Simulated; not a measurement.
## Electronic structure of Mg$_{8}$FeO$_{8}$ (cell with a defect) in real space

Input

```
crystal:
  lattice:
    - [0.0, 4.276, 4.276]
    - [4.276, 0.0, 4.276]
    - [4.276, 4.276, 0.0]
  atoms:
    - { symbol: Mg, position: [0.0, 0.0, 0.0] }
    - { symbol: O, position: [0.25, 0.25, 0.25] }
    - { symbol: Mg, position: [0.0, 0.0, 0.5] }
    - { symbol: O, position: [0.25, 0.25, 0.75] }
    - { symbol: Mg, position: [0.0, 0.5, 0.0] }
    - { symbol: O, position: [0.25, 0.75, 0.25] }
    - { symbol: Mg, position: [0.0, 0.5, 0.5] }
    - { symbol: O, position: [0.25, 0.75, 0.75] }
    - { symbol: Mg, position: [0.5, 0.0, 0.0] }
    - { symbol: O, position: [0.75, 0.25, 0.25] }
    - { symbol: Mg, position: [0.5, 0.0, 0.5] }
    - { symbol: O, position: [0.75, 0.25, 0.75] }
    - { symbol: Mg, position: [0.5, 0.5, 0.0] }
    - { symbol: O, position: [0.75, 0.75, 0.25] }
    - { symbol: Mg, position: [0.5, 0.5, 0.5] }
    - { symbol: O, position: [0.75, 0.75, 0.75] }
    - { symbol: Fe, position: [0.62576135, 0.62811506, 0.12051509], spin: 2.5 }
magnetization:
  spin_polarized: true
basis:
  ecutwfc: 420.0
kpoints:
  mp_grid: { grid: [3, 3, 3] }
hamiltonian:
  xc: pbe
  dispersion: d3bj
  pseudopotentials: { kind: paw, paw: { folder: soft_1 } }
scf:
  occupations: { method: gaussian, width: 0.05 }
  lower_state_search: "off"
relax:
  f_tol: 0.03
  max_steps: 60
  adjacent_minimum: "off"
output:
  write_density: true
  write_potential: true
  elf: true
  volumetric_format: npy
```

Run with:

```sh
dft run input.yaml --threads 4 --pin off --max-ram 10240MiB --backend cpu --events-out ev --progress --plain --runs-dir out
```

The fields are those of the run's last geometry, not of the input's.

The SCF solution may not be the lowest one; PAW files of the earlier set (soft_1); spin-polarised.

Level of theory: DFT PBE-D3(BJ), scalar-relativistic, plane waves, PAW.

The density is the valence pseudo-density of a PAW calculation; it isn't the true density close to the nuclei.

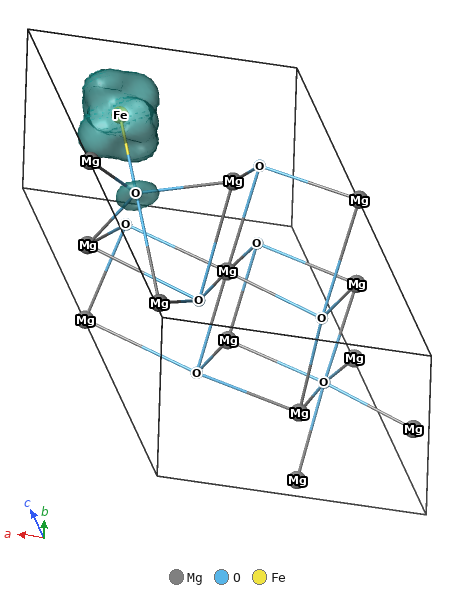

Figure 1. Isosurfaces of the magnetisation density (up minus down) at +0.15 (teal) and −0.15 e/Å³ (pink), seen at an oblique angle. Sticks mark near contacts.

Question: Describe the spin distribution.

Answer: The largest spin moments sit on Fe: +1.5 μB in one cell of 17 atoms, with smaller moments on other sites: O (up to +0.09 μB): a single local moment. The cell of the calculation (17 atoms) carries 2.0 μB of net spin moment. Only one sign reaches the isovalue.

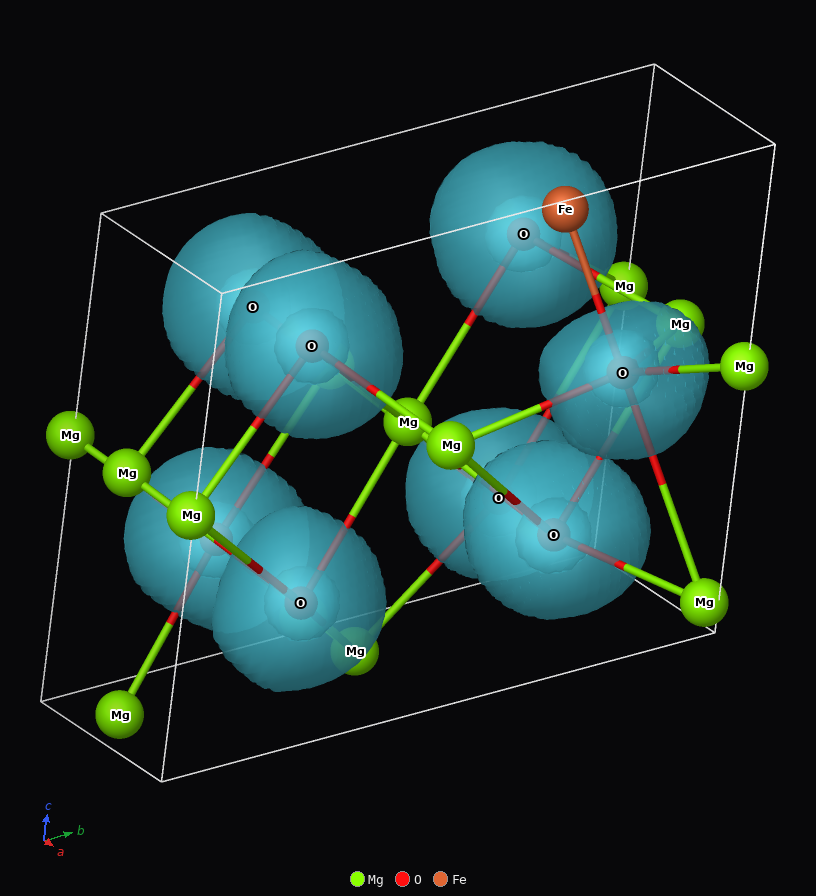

Figure 2. Isosurface of the ELF at 0.7 (cyan), seen slightly off an axis. Only the valence region is drawn (cores and ρ < 0.01 e/Å³ removed). Sticks mark near contacts.

Question: What do the ELF domains correspond to?

Answer: At this value the surface marks out eight regions wrapped around O (the valence shell of each), counted in one cell of 17 atoms. Regions shared between cells count once. Along the contacts the grid gives the following. Fe–O (1.73 Å): the ELF peaks at about 0.80 in the valence shell of O, 0.6 Å from its nucleus, and is about 0.25 at the midpoint; no localised pair shows between them. Mg–O (1.85 Å): the ELF peaks at about 0.85 in the valence shell of O, 0.6 Å from its nucleus, and is about 0.35 at the midpoint (a closed-shell, largely ionic contact).

Cost: the PBE-D3(BJ) relaxation behind this (17 atoms in its input) took 2.2 min of wall time on 4 threads of Arm Neoverse V2, with a peak memory of 0.9 GiB. The host was shared, so the time is rough. The program was a development build.
